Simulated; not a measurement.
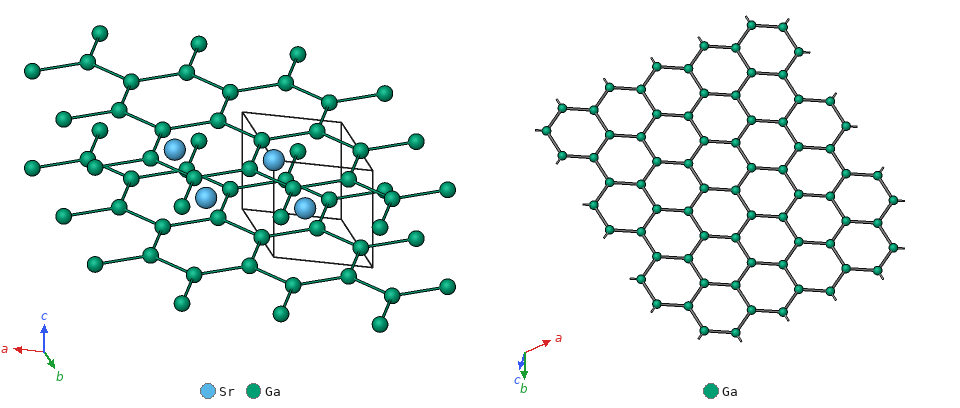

Left: the structure. Right: its underlying net. Nodes are coloured by element. One layer is drawn. Edges to nodes outside the piece are drawn as stubs.

The compound is SrGa₂ (space group P6/mmm, No. 191), taken as the geometry relaxed with DFT r2SCAN, scalar-relativistic, plane waves, PAW.

Bonds are taken as Ga–Ga below 2.8 Å; Sr is left out of the net, as the electropositive filling of the structure. Atoms with one bond or none are removed and atoms with two bonds are replaced by edges, until no such atom is left.

The result is a uninodal 3-connected, two-periodic (layers) net: Ga is a 3-connected node. It is the hcb net, known from graphene. The layers lie parallel to (001).

```
node  links  point symbol  coordination sequence
  Ga      3            6³   3 6 9 12 15 18 21 24
```

Timing: a run of the r2SCAN cell relaxation behind this (3 atoms in its input) took 82 s of wall time on one thread (processor not recorded). The program was a development build.
